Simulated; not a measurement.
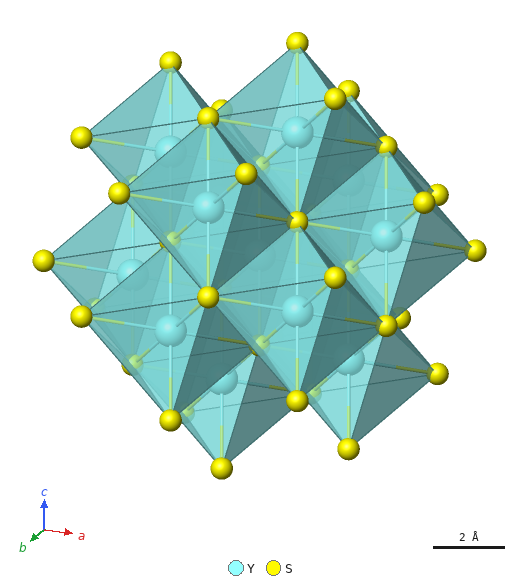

The starting point is a crystal of YS (set up in Fm-3m). Style: polyhedral. Shown: the conventional cell (4 times the calculation's cell), from a free direction. Lengths and directions refer to the drawn axes.

The calculation used DFT, PBE, PAW with the program's default frozen-core files, scalar-relativistic. (plane-wave cutoff 420 eV; k-point mesh 8 × 8 × 8; occupations fermi dirac; smearing width 0.01 eV; no spin polarisation)

Change: All lengths are scaled by +0.8 % (volume +2.5 %), the atoms keeping their fractional coordinates. No relaxation follows.

Input
```yaml
crystal:
  lattice:
    - [0.0, 2.7663258217, 2.7663258217]
    - [2.7663258217, 0.0, 2.7663258217]
    - [2.7663258217, 2.7663258217, 0.0]
  atoms:
    - { symbol: "Y", position: [0.5, 0.5, 0.5] }
    - { symbol: S, position: [0.0, 0.0, 0.0] }
kpoints:
  mp_grid: { grid: [8, 8, 8] }
scf:
  occupations: { method: fermi_dirac, width: 0.01 }
hamiltonian:
  xc: pbe
  pseudopotentials: { kind: paw }
output:
  forces: true
  stress: true
  eigenvalues: true
  efg: { contact_densities: true }
```

Q: What does the calculation give for the changed structure?

A: Near-neighbour distances before and after: S–Y 2.744 → 2.766 Å. The space group stays Fm-3m (No. 225). Energy change: −3.6 meV per atom. Pressure: 2.4 GPa before, −0.1 GPa after. All forces vanish by symmetry.

Time and hardware: of two timed runs behind this (inputs of 2 atoms), the shorter needed 1.2 s of wall time and the longer 6.6 s, on one thread (processor not recorded). The program was a development build.
